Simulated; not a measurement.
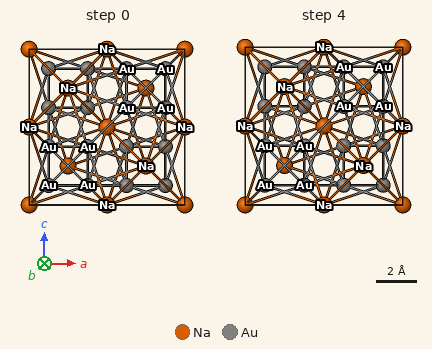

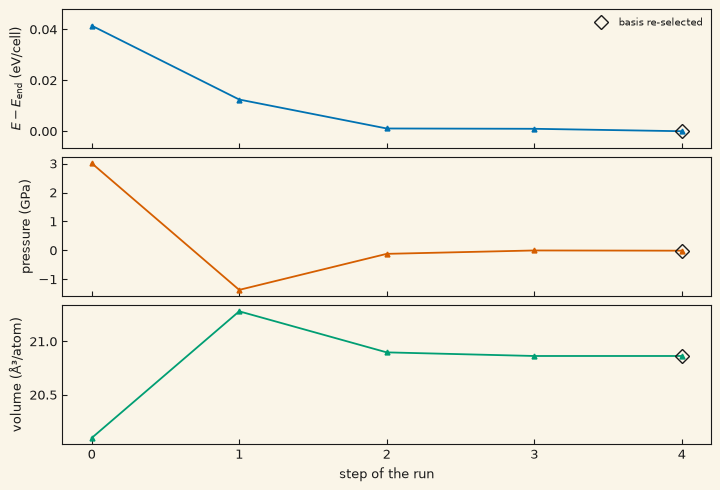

First and last geometry of a relaxation of crystalline NaAu$_{2}$ (set up in Fd-3m), with the history of the run. A ball-and-stick model of the conventional cell (4 times the calculation's cell), seen along the b axis. Lengths and directions refer to the drawn axes.

These are results of DFT PBE, scalar-relativistic, plane waves, PAW, not measurements.

The input:
```yaml
crystal:
  lattice:
    - [0.0, 3.92111516, 3.92111516]
    - [3.92111516, 0.0, 3.92111516]
    - [3.92111516, 3.92111516, 0.0]
  atoms:
    - { symbol: Na, position: [0.75, 0.75, 0.75] }
    - { symbol: Na, position: [0.5, 0.5, 0.5] }
    - { symbol: Au, position: [0.125, 0.625, 0.125] }
    - { symbol: Au, position: [0.125, 0.125, 0.625] }
    - { symbol: Au, position: [0.625, 0.125, 0.125] }
    - { symbol: Au, position: [0.125, 0.125, 0.125] }
basis:
  ecutwfc: 420
kpoints:
  mp_grid: { grid: [8, 8, 8] }
hamiltonian:
  xc: pbe
scf:
  occupations: { method: gaussian, width: 0.1 }
output:
  forces: true
  stress: true
  eigenvalues: true
relax:
  adjacent_minimum: "off"
  f_tol: 0.01
  max_steps: 80
  cell: { stress_tol: 0.05 }
```

Run as
```bash
dft run input.yaml --threads 1 --pin off --max-ram 2048MiB --backend cpu --events-out ev --progress --plain --runs-dir out
```

What do the curves and the structures tell?

It converged. No atom moves by more than 0.005 Å relative to the cell. Cell: a = b = c 7.842 → 7.941 Å (+1.3 %). Volume +3.8 %. Among the contacts that change: Na1–Na2 3.396 → 3.438 Å, Na1–Au3 3.251 → 3.292 Å, Au3–Au4 2.773 → 2.808 Å. The space group stays Fd-3m (No. 227). The energy falls by 41.5 meV per cell of the calculation in 3 accepted moves (4 points after the start). All forces vanish by symmetry, so only the cell relaxes. The pressure goes from 3.01 to −0.01 GPa. The SCF was repeated once at an unchanged geometry on a basis and grid sized afresh for the cell, which shifted the energy by 1.0 meV per cell of the calculation at most.

The PBE cell relaxation behind this (6 atoms in its input) took 43 s of wall time on one thread of Arm Neoverse V2, with a peak memory of 0.46 GiB. The host was shared, so the time is rough. The program was a development build.
